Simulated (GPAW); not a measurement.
System: fluorite-type PbF2, space group Fm-3m (No. 225), 3 atoms in the primitive cell; cubic a = 5.927 Å. Starting point: PBE, GPAW PAW data sets (gpaw-data 1.2.1), no spin polarisation, no spin-orbit coupling, 4×4×4 k mesh, 600 eV cutoff, Fermi-Dirac smearing of 0.001 eV (GPAW 26.7.0). Many-body step: G0W0 with response cutoff 150 eV, frequency model plasmon pole and response bands 217, extrapolated in the response cutoff.

In PBE the smallest gap over these k points is 4.35 eV, with direct gaps of 4.49 eV at X, 5.99 eV at W and 8.73 eV at Γ.

### What does G0W0 give?

Over the k points that were corrected, the smallest gap goes from 4.35 eV in PBE (W to X) to 6.24 eV in G0W0 (W to X), a change of +1.89 eV (+44 %). Counted from the valence top, the lowest empty level moves by +1.89 eV at X, +2.14 eV at W and +2.06 eV at Γ: a spread of 0.25 eV on a mean of 2.03 eV, so one scissor shift describes this level only roughly. Only two empty levels a point were corrected, so a higher one could drop under them. The top filled level also moves against the valence top, by −0.14 eV at Γ. The quasiparticle weight (renormalisation factor) lies between 0.74 and 0.85 for the top filled and first empty levels.

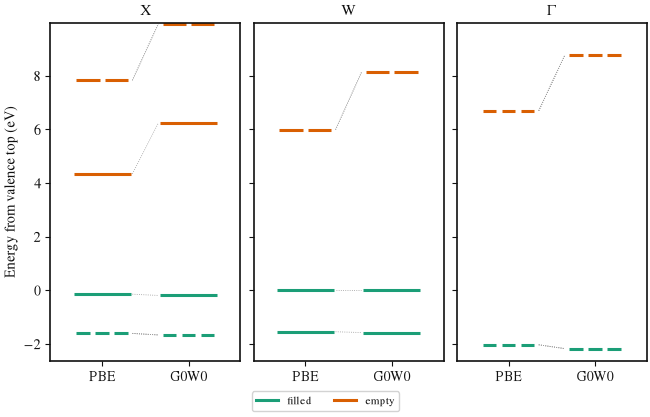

Levels at X, W and Γ in PBE and in G0W0, each set counted from its own valence top. Degenerate partners of corrected states are drawn at the same energy.

```
k point  PBE direct gap (eV)  G0W0 direct gap (eV)
      X                 4.49                  6.43
      W                 5.99                  8.13
      Γ                 8.73                 10.93
```

The k mesh is coarse (spacing up to 0.46 Å⁻¹), so the values aren't converged. The quasiparticle gap is taken among the few k points that were corrected. The long-wavelength limit can be off by a per cent or two. Spin-orbit coupling is left out, which matters for Pb. The mesh is finite, so these values aren't fully converged.

Timing: the GPAW run behind this (3 atoms in its input) took 6.5 min of wall time on one thread of AMD EPYC 9R45 (Zen 5). The host was shared with other jobs, which can slow a run.
